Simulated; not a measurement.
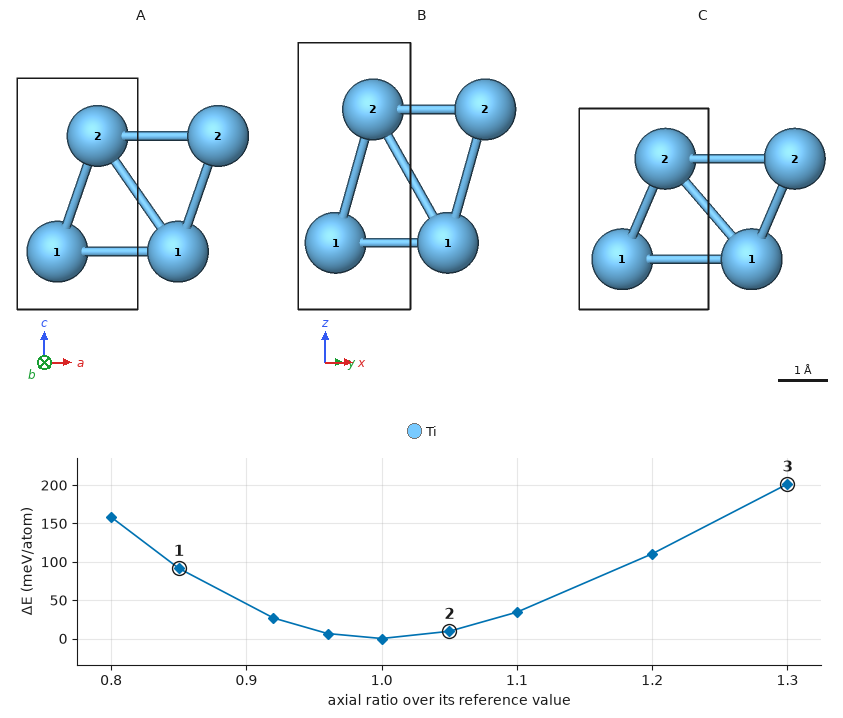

A scan of crystalline Ti (P6_3/mmc): the ratio of the cell's length along z to its lengths across, counted as 1 for the reference, is changed at fixed volume (a c/a path), with the atoms kept at their fractional coordinates. x, y and z are the Cartesian axes of the input. The frames are shuffled; the numbered points of the plot belong to them. Style: ball-and-stick. Shown: the cell of the calculation, repeated 2 × 2 × 1 with one cell outlined, along the b axis.

Theory: DFT PBEsol, scalar-relativistic, plane waves, PAW. Settings: plane-wave cutoff 420 eV; k-point mesh 24 × 24 × 14; occupations gaussian; smearing width 0.15 eV; no spin polarisation. Energies (free energies at the smearing named) are counted from the relaxed crystal.

Which frame belongs to which numbered point?

Answer. Point 1 is frame C (the relative ratio 0.85, 91.5 meV/atom); 2 is frame A (the relative ratio 1.05, 9.4 meV/atom); 3 is frame B (the relative ratio 1.30, 201.5 meV/atom). Of the computed points the lowest is at the relative ratio 1.00, 0.0 meV/atom. The distortion keeps the space group P6_3/mmc. At the relative ratio 1.30 the cell of the drawing goes a 2.900 → 2.658 Å, b 2.900 → 2.658 Å, c 4.591 → 5.469 Å.

Timing: 9 of the runs behind this (PBEsol single point; inputs of 2 atoms) took 5.7 to 8 s of wall time each (median 5.9 s), on one thread of Intel Xeon 6975P-C (Granite Rapids). Launch command: `dft run input.yaml --threads 1 --pin off --max-ram 2560MiB --backend cpu --events-out ev --progress --plain --runs-dir out`. The hosts were shared with other jobs. The program was a development build.
